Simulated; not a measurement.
Input file:

```
crystal:
  lattice:
    - [2.8645729427, 1.6538619596, 3.4346976991]
    - [-2.8645729427, 1.6538619596, 3.4346976991]
    - [0.0, -3.3077239191, 3.4346976991]
  atoms:
    - { symbol: Zr, position: [0.1618381745, 0.8381618255, 0.5] }
    - { symbol: Zr, position: [0.5, 0.1618381745, 0.8381618255] }
    - { symbol: Zr, position: [0.8381618255, 0.5, 0.1618381745] }
    - { symbol: S, position: [0.3349612447, 0.3349612447, 0.3349612447] }
    - { symbol: S, position: [0.6650387553, 0.6650387553, 0.6650387553] }
basis:
  ecutwfc: 420
kpoints:
  mp_grid: { grid: [12, 12, 12] }
hamiltonian:
  xc: pbesol
scf:
  occupations: { method: gaussian, width: 0.15 }
output:
  forces: true
  stress: true
  eigenvalues: true
  write_density: true
  write_potential: true
  elf: true
  volumetric_format: npy
```

Launched as:

```sh
dft run input.yaml --threads 2 --pin off --max-ram 5120MiB --backend cpu --events-out ev --progress --plain --runs-dir out
```

Below, planes, directions and counts refer to the conventional cell (a = 5.73 Å, b = 5.73 Å, c = 10.30 Å, α = 90.00°, β = 90.00°, γ = 120.00°).

Space group R32; a cell that goes back to a database of computed crystals (as listed there, or changed since), not necessarily the ambient phase.

Theory: DFT PBEsol, scalar-relativistic, plane waves, PAW.

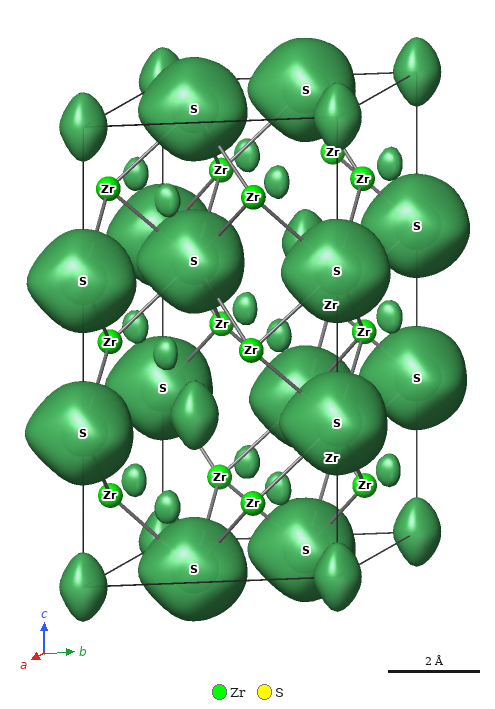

Zr3S2. Isosurface of the ELF at 0.65 (green), seen slightly off an axis. Core shells and regions of very low density are left out. Sticks mark near contacts.

In a PAW calculation such maps are meaningful between the atoms, not at the nuclei.

What do the ELF domains correspond to?

Answer. At this value the surface marks out six regions wrapped around S (the valence shell of each) and twelve pockets between the atoms, centred on no nucleus (multi-centre or interstitial), counted in one cell of 15 atoms. Any copies at cell faces, edges or corners count once.

Values along some short contacts:
Zr–S (2.57 Å): the ELF peaks at about 0.85 in the valence shell of S, 0.8 Å from its nucleus, and is about 0.25 at the midpoint (no shared electron pair shows on this line).
